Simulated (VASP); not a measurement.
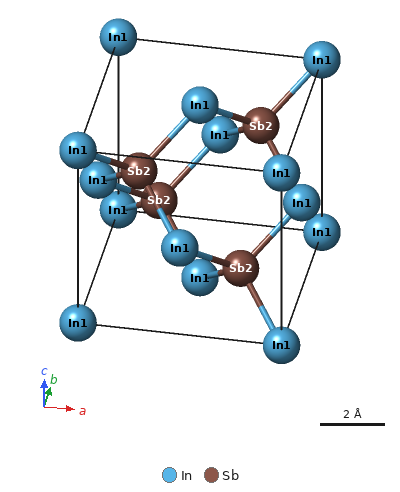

**Figure 1.** The structure (ball-and-stick view of the cell 4 times as large as that of the calculation, set on its symmetry axes, seen at an oblique angle; atoms are numbered from 1 in the order of the input). Near neighbours in the crystal (not all of them lie inside the picture): In has 4 Sb at 2.82 Å; Sb has 4 In at 2.82 Å.

## Run report: InSb, optical-spectrum calculation (part 1 of 3)

The run: optical-spectrum calculation of InSb (F-43m, 2 atoms in the cell). Method and program: Kohn-Sham DFT of a periodic cell, PBE, VASP PAW PBE potentials, recommended, no spin polarisation (VASP 6.6.1).

The structure derives from an entry of the Crystallography Open Database.

OSZICAR
```
N       E                     dE             d eps       ncg     rms          rms(c)
DAV:   1     0.168273532329E+03    0.16827E+03   -0.50015E+03  6163   0.310E+02
DAV:   2     0.197706980797E+02   -0.14850E+03   -0.12531E+03  5622   0.140E+02
DAV:   3    -0.605902404233E+01   -0.25830E+02   -0.25132E+02  6233   0.402E+01
DAV:   4    -0.702132372536E+01   -0.96230E+00   -0.96075E+00  6500   0.776E+00
DAV:   5    -0.703429779686E+01   -0.12974E-01   -0.12972E-01  6724   0.986E-01    0.410E+00
DAV:   6    -0.693955850571E+01    0.94739E-01   -0.49444E-02  8091   0.160E+00    0.229E+00
DAV:   7    -0.692622449302E+01    0.13334E-01   -0.25581E-02  8188   0.650E-01    0.584E-01
DAV:   8    -0.692740649871E+01   -0.11820E-02   -0.40628E-03  7100   0.262E-01    0.145E-01
DAV:   9    -0.692786259223E+01   -0.45609E-03   -0.33319E-04  6308   0.494E-02    0.635E-02
DAV:  10    -0.692805612824E+01   -0.19354E-03   -0.72971E-05  6388   0.337E-02    0.202E-02
DAV:  11    -0.692808729437E+01   -0.31166E-04   -0.15504E-05  6396   0.146E-02    0.906E-03
DAV:  12    -0.692808956305E+01   -0.22687E-05   -0.12230E-06  6588   0.251E-03    0.679E-03
DAV:  13    -0.692809012843E+01   -0.56538E-06   -0.41085E-07  6236   0.148E-03    0.661E-04
DAV:  14    -0.692809007553E+01    0.52891E-07   -0.15475E-08  6572   0.312E-04
   1 F= -.69280901E+01 E0= -.69280669E+01  d E =-.462787E-04
 imaginary and real dielectric function
```

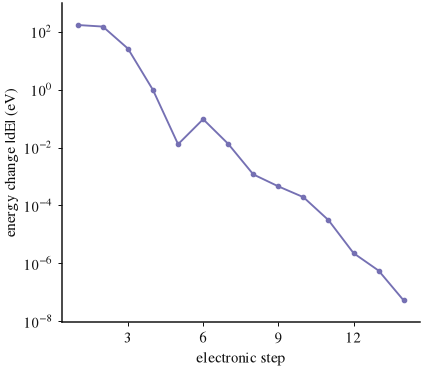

**Figure 2.** Convergence of the self-consistent field: energy change |dE| against the electronic step. It takes 14 electronic steps. The density is held fixed in the first few steps, and dE rises again when its update begins.

Parts of OUTCAR
```
PREC = Accurate
   ENCUT = 520
   EDIFF = 1E-7
   ISMEAR = 0
   LREAL = F
   LASPH = T
   NELM = 80
   ISIF = 2
   GGA = PE

 ion  position               nearest neighbor table
   1  0.000  0.000  0.000-   2 2.82   2 2.82   2 2.82   2 2.82
   2  0.250  0.250  0.250-   1 2.82   1 2.82   1 2.82   1 2.82

  LATTYP: Found a face centered cubic cell.
 ALAT       =     6.5206491622

  Lattice vectors:

 A1 = (   0.0000000000,   3.2603245811,   3.2603245811)
 A2 = (   3.2603245811,   0.0000000000,   3.2603245811)
 A3 = (   3.2603245811,   3.2603245811,   0.0000000000)

Analysis of symmetry for initial positions (statically):
=====================================================================
 Subroutine PRICEL returns:
 Original cell was already a primitive cell.

 Routine SETGRP: Setting up the symmetry group for a
 face centered cubic supercell.

 Subroutine GETGRP returns: Found 24 space group operations
 (whereof 24 operations were pure point group operations)
 out of a pool of 48 trial point group operations.

The static configuration has the point symmetry T_d .

Analysis of symmetry for dynamics (positions and initial velocities):
=====================================================================
 Subroutine PRICEL returns:
 Original cell was already a primitive cell.

 Routine SETGRP: Setting up the symmetry group for a
 face centered cubic supercell.

 Subroutine GETGRP returns: Found 24 space group operations
 (whereof 24 operations were pure point group operations)
 out of a pool of 48 trial point group operations.

The dynamic configuration has the point symmetry T_d .

 Subroutine INISYM returns: Found 24 space group operations
 (whereof 24 operations are pure point group operations),
 and found     1 'primitive' translations

----------------------------------------------------------------------------------------

                                     Primitive cell

  volume of cell :      69.3127

  direct lattice vectors                    reciprocal lattice vectors
     0.000000000  3.260324581  3.260324581    -0.153358964  0.153358964  0.153358964
     3.260324581  0.000000000  3.260324581     0.153358964 -0.153358964  0.153358964
     3.260324581  3.260324581  0.000000000     0.153358964  0.153358964 -0.153358964

  length of vectors
     4.610795240  4.610795240  4.610795240     0.265625517  0.265625517  0.265625517

  position of ions in fractional coordinates (direct lattice)
     0.000000000  0.000000000  0.000000000
     0.250000000  0.250000000  0.250000000

  ion indices of the primitive-cell ions
   primitive index   ion index
                 1           1
                 2           2

----------------------------------------------------------------------------------------

 KPOINTS: regular mesh

Automatic generation of k-mesh.
 Grid dimensions read from file:
 generate k-points for:   10   10   10

 Generating k-lattice:

  Cartesian coordinates                     Fractional coordinates (reciprocal lattice)
    -0.015335896  0.015335896  0.015335896     0.100000000  0.000000000  0.000000000
     0.015335896 -0.015335896  0.015335896     0.000000000  0.100000000  0.000000000
     0.015335896  0.015335896 -0.015335896     0.000000000  0.000000000  0.100000000

  Length of vectors
     0.026562552  0.026562552  0.026562552

  Shift w.r.t. Gamma in fractional coordinates (k-lattice)
     0.000000000  0.000000000  0.000000000

 Subroutine IBZKPT returns following result:
 ===========================================

 Found     47 irreducible k-points:

 Following reciprocal coordinates:
            Coordinates               Weight
  0.000000  0.000000  0.000000      1.000000
  0.100000  0.000000  0.000000      8.000000
  0.200000  0.000000  0.000000      8.000000
  0.300000  0.000000  0.000000      8.000000
  0.400000  0.000000  0.000000      8.000000
  0.500000  0.000000  0.000000      4.000000
  0.100000  0.100000  0.000000      6.000000
  0.200000  0.100000  0.000000     24.000000
  0.300000  0.100000  0.000000     24.000000
  0.400000  0.100000  0.000000     24.000000
  0.500000  0.100000  0.000000     24.000000
 -0.400000  0.100000  0.000000     24.000000
 -0.300000  0.100000  0.000000     24.000000
 -0.200000  0.100000  0.000000     24.000000
 -0.100000  0.100000  0.000000     12.000000
  0.200000  0.200000  0.000000      6.000000
  0.300000  0.200000  0.000000     24.000000
  0.400000  0.200000  0.000000     24.000000
  0.500000  0.200000  0.000000     24.000000
 -0.400000  0.200000  0.000000     24.000000
 -0.300000  0.200000  0.000000     24.000000
 -0.200000  0.200000  0.000000     12.000000
  0.300000  0.300000  0.000000      6.000000
  0.400000  0.300000  0.000000     24.000000
 [... further k-points ...]
   k-points           NKPTS =     47   k-points in BZ     NKDIM =     47   number of bands    NBANDS=     57
   number of dos      NEDOS =   1000   number of ions     NIONS =      2
   total plane-waves  NPLWV =  46656
   dimension x,y,z NGX =    36 NGY =   36 NGZ =   36
   dimension x,y,z NGXF=    72 NGYF=   72 NGZF=   72
   ions per type =               1   1
   NGX,Y,Z   is equivalent  to a cutoff of  12.98, 12.98, 12.98 a.u.
   NGXF,Y,Z  is equivalent  to a cutoff of  25.96, 25.96, 25.96 a.u.
 SYSTEM =  unknown system
   PREC   = accura    normal or accurate (medium, high low for compatibility)
   ISTART =      0    job   : 0-new  1-cont  2-samecut
   ICHARG =      2    charge: 1-file 2-atom 10-const
   ISPIN  =      1    spin polarized calculation?
   LNONCOLLINEAR =      F non collinear calculations
   LSORBIT =      F    spin-orbit coupling
   LASPH  =      T    aspherical Exc in radial PAW
   ENCUT  =  520.0 eV  38.22 Ry    6.18 a.u.   8.57  8.57  8.57*2*pi/ulx,y,z
   NELM   =     80;   NELMIN=  2; NELMDL= -5     # of ELM steps
   EDIFF  = 0.1E-06   stopping-criterion for ELM
   LREAL  =      F    real-space projection
   EDIFFG = 0.1E-05   stopping-criterion for IOM
   NSW    =      0    number of steps for IOM
   IBRION =     -1    ionic relax: 0-MD 1-quasi-New 2-CG
   NFREE  =      0    steps in history (QN), initial steepest desc. (CG)
   ISIF   =      2    stress and relaxation
   ISYM   =      2    0-nonsym 1-usesym 2-fastsym
   POTIM  = 0.5000    time-step for ionic-motion
   TEBEG  =    0.0;   TEEND  =   0.0 temperature during run
   PSTRESS=    0.0 pullay stress
   NELECT =      18.0000    total number of electrons
   NUPDOWN=      -1.0000    fix difference up-down
   EMIN   =  10.00;   EMAX   =-10.00  energy-range for DOS
   EFERMI =   0.00;   METHOD = LEGACY
   ISMEAR =     0;   SIGMA  =   0.03  broadening in eV -4-tet -1-fermi 0-gaus
   EFERMI_NEDOS =   21; number of points for ismear=-14 and -15
   IALGO  =     38    algorithm
   IMIX   =      4    mixing-type and parameters
     AMIX     =   0.40;   BMIX     =  1.00
     AMIX_MAG =   1.60;   BMIX_MAG =  1.00
  volume/ion in A,a.u.               =      34.66       233.87
  Fermi-wavevector in a.u.,A,eV,Ry     =   1.044467  1.973757 14.842757  1.090912
  Thomas-Fermi vector in A             =   2.179221
   LORBIT       =      0    0 simple, 1 ext, 2 COOP (PROOUT), +10 PAW based schemes
   GGA     = PE    functional components
   LHFCALC =     F    Hartree Fock is set to
   AEXX    =    0.0000 exact exchange contribution
   IVDW    =     0    specifies the selected vdW correction
   LEPSILON=     F    determine dielectric tensor
   LRPA    =     F    only Hartree local field effects (RPA)
 non-spin polarized calculation
 Gauss-broadening in eV      SIGMA  =   0.03
  energy-cutoff  :      520.00
  volume of cell :       69.31
 maximum number of plane-waves:      1892
 NGX is ok and might be reduce to    36
   NGX = 17   NGY = 17   NGZ = 17

 number of electron      17.9999994 magnetization

 Free energy of the ion-electron system (eV)
  ---------------------------------------------------
  ext. energy  EPLUGINS =         0.00000000
  ---------------------------------------------------
  free energy    TOTEN  =        -6.92809008 eV

  energy without entropy =       -6.92804380  energy(sigma->0) =       -6.92806694

 E-fermi :   4.9130     XC(G=0):  -8.6035     alpha+bet :-10.0414

 val. band max:        4.9039051162   @ k =   0.0000   0.0000   0.0000
 cond. band min:       5.4087878088   @ k =   0.5000   0.0000   0.0000
 fundamental gap:      0.5048826925
 Fermi energy:         4.9130420797

 k-point     1 :       0.0000    0.0000    0.0000
  band No.  band energies     occupation
      1      -9.6614      2.00000
      2      -9.6614      2.00000
      3      -9.6614      2.00000
      4      -9.5815      2.00000
      5      -9.5815      2.00000
      6      -5.6930      2.00000
      7       4.6045      2.00000
      8       4.9039      1.33334
      9       4.9039      1.33334
     10       4.9039      1.33333
     11       7.8666      0.00000
     12       7.8666      0.00000
     13       7.8666      0.00000
     14      10.6179      0.00000
     15      13.1452      0.00000
     16      13.1452      0.00000
     17      13.7139      0.00000
     18      13.7139      0.00000
     19      13.7139      0.00000
     20      16.2036      0.00000
     21      23.1533      0.00000

 k-point     2 :       0.1000    0.0000    0.0000
  band No.  band energies     occupation
      1      -9.6656      2.00000
      2      -9.6594      2.00000
      3      -9.6594      2.00000
      4      -9.5817      2.00000
      5      -9.5817      2.00000
      6      -5.6045      2.00000
      7       3.3880      2.00000
      8       4.7686      2.00000
      9       4.7686      2.00000
     10       5.6809      0.00000
     11       8.0558      0.00000
     12       8.0558      0.00000
     13       8.0680      0.00000
     14      11.1372      0.00000
     15      12.5280      0.00000
     16      12.5280      0.00000
     17      13.3730      0.00000
     18      14.6472      0.00000
     19      14.6472      0.00000
     20      16.9013      0.00000
     21      21.8275      0.00000

 k-point     3 :       0.2000    0.0000    0.0000
  band No.  band energies     occupation
      1      -9.6767      2.00000
      2      -9.6545      2.00000
      3      -9.6545      2.00000
      4      -9.5818      2.00000
      5      -9.5818      2.00000
      6      -5.3493      2.00000
      7       1.9806      2.00000
      8       4.4763      2.00000
      9       4.4763      2.00000
     10       5.8140      0.00000
     11       8.4351      0.00000
     12       8.4351      0.00000
     13       8.9542      0.00000
     14      11.8363      0.00000
     15      12.1433      0.00000
     16      12.1433      0.00000
     17      13.4520      0.00000
     18      16.0448      0.00000
     19      16.0448      0.00000
     20      18.3907      0.00000
     21      19.9916      0.00000

 k-point     4 :       0.3000    0.0000    0.0000
  band No.  band energies     occupation
      1      -9.6901      2.00000
      2      -9.6490      2.00000
      3      -9.6490      2.00000
      4      -9.5813      2.00000
      5      -9.5813      2.00000
      6      -4.9679      2.00000
      7       0.7101      2.00000
      8       4.1896      2.00000
      9       4.1896      2.00000
     10       5.6301      0.00000
     11       8.6815      0.00000
     12       8.6815      0.00000
     13      10.2399      0.00000
     14      11.6530      0.00000
     15      12.3876      0.00000
     16      12.3876      0.00000
     17      14.9212      0.00000
     18      17.5309      0.00000
     19      17.5309      0.00000
     20      18.2799      0.00000
     21      18.2799      0.00000

 k-point     5 :       0.4000    0.0000    0.0000
  band No.  band energies     occupation
      1      -9.7009      2.00000
      2      -9.6452      2.00000
      3      -9.6452      2.00000
      4      -9.5804      2.00000
      5      -9.5804      2.00000
      6      -4.5670      2.00000
      7      -0.2452      2.00000
      8       3.9946      2.00000
      9       3.9946      2.00000
     10       5.4677      0.00000
     11       8.7241      0.00000
     12       8.7241      0.00000
     13      11.0261      0.00000
     14      12.0788      0.00000
     15      13.2249      0.00000
     16      13.2249      0.00000
     17      15.5711      0.00000
     18      16.3923      0.00000
     19      16.3923      0.00000
     20      18.2980      0.00000
     21      19.4937      0.00000

 [... the levels of 18 k-points are left out ...]

 k-point    24 :       0.4000    0.3000    0.0000
  band No.  band energies     occupation
      1      -9.7202      2.00000
      2      -9.6307      2.00000
      3      -9.6298      2.00000
      4      -9.5940      2.00000
      5      -9.5752      2.00000
      6      -4.3696      2.00000
      7      -0.0222      2.00000
      8       2.8088      2.00000
      9       3.0550      2.00000
     10       6.4362      0.00000
     11       7.1995      0.00000
     12      10.7001      0.00000
     13      11.2224      0.00000
     14      12.7490      0.00000
     15      14.4675      0.00000
     16      14.9110      0.00000
     17      16.0106      0.00000
     18      16.4410      0.00000
     19      17.1536      0.00000
     20      17.1943      0.00000
     21      18.1525      0.00000

 [... further k-points ...]

 [bands above 21 left out]

------------------------ aborting loop because EDIFF is reached ----------------------------------------

  FORCE on cell =-STRESS in cart. coord.  units (eV):
  Direction    XX          YY          ZZ          XY          YZ          ZX
  --------------------------------------------------------------------------------------
  -------------------------------------------------------------------------------------
  Total        0.9347094      0.9347094      0.9347094      0.0000000      0.0000000      0.0000000
  in kB       21.6060153     21.6060153     21.6060153      0.0000000      0.0000000      0.0000000
  external PRESSURE =      21.6060153 kB  Pullay stress =       0.0000000 kB

 VOLUME and BASIS-vectors are now :
 -----------------------------------------------------------------------------
  energy-cutoff  :      520.00
  volume of cell :       69.31
      direct lattice vectors                 reciprocal lattice vectors
     0.000000000  3.260324581  3.260324581    -0.153358964  0.153358964  0.153358964
     3.260324581  0.000000000  3.260324581     0.153358964 -0.153358964  0.153358964
     3.260324581  3.260324581  0.000000000     0.153358964  0.153358964 -0.153358964

 POSITION                                       TOTAL-FORCE (eV/Angst)
 -----------------------------------------------------------------------------------
      0.00000      0.00000      0.00000        -0.000000     -0.000000     -0.000000
      1.63016      1.63016      1.63016         0.000000      0.000000      0.000000
 -----------------------------------------------------------------------------------
    total drift:                               -0.000000     -0.000000     -0.000000

  FREE ENERGIE OF THE ION-ELECTRON SYSTEM (eV)
  ---------------------------------------------------
  free  energy   TOTEN  =        -6.9280900755 eV

  energy  without entropy=       -6.9280437968  energy(sigma->0) =       -6.92806694
```

The VASP run behind this (2 atoms in its input) needed 29 s (wall time) on 4 MPI ranks of Intel Xeon 6975P-C (Granite Rapids). Command: `mpirun -np 4 vasp_std > vasp.out`. The host was shared with other jobs, which can slow a run.
